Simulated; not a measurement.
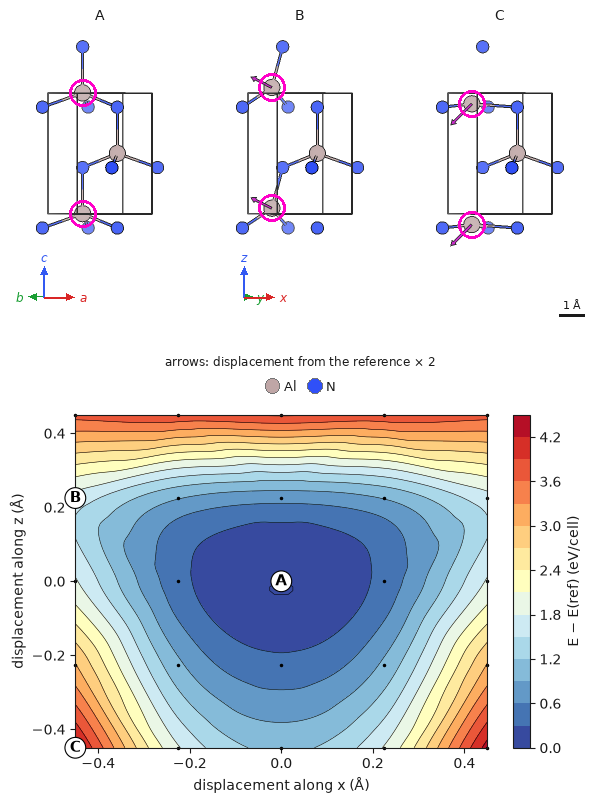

Energy scan for crystalline AlN (P6_3mc), in which an Al atom (one in each cell of 4 atoms) is moved over the plane of the Cartesian directions x and z, all else fixed. The map is interpolated between the computed points (dots). The lettered frames are marked on it. Style: ball-and-stick. Shown: the cell of the calculation, nearly along the normal of the scanned plane. The ringed atoms are those of the scanned coordinates. Purple arrows: displacements from the reference.

The calculation used DFT PBEsol, scalar-relativistic, plane waves, PAW. (plane-wave cutoff 420 eV; k-point mesh 12 × 12 × 6; occupations gaussian; smearing width 0.05 eV; no spin polarisation). Energies (free energies at the smearing named) are counted from the relaxed crystal.

Describe the energy landscape.

In pairs of (displacement along x (Å); displacement along z (Å)): the lowest computed point lies at (0.000, 0.000) (0.00 eV/cell), the highest at (−0.450, −0.450), (0.450, −0.450) (4.33 eV/cell). The frames lie at A (0.000, 0.000): 0.00 eV/cell, B (−0.450, 0.225): 1.68 eV/cell, C (−0.450, −0.450): 4.33 eV/cell.

Time and hardware: 15 of the runs behind this (PBEsol single point; inputs of 4 atoms) took 2.5 to 14 s of wall time each (median 9.6 s), on 2 threads of Intel Xeon at 2.7 GHz. Launch command: `dft run input.yaml --threads 2 --pin off --max-ram 5120MiB --backend cpu --events-out ev --progress --plain --runs-dir out`. The hosts were shared with other jobs. The program was a development build.
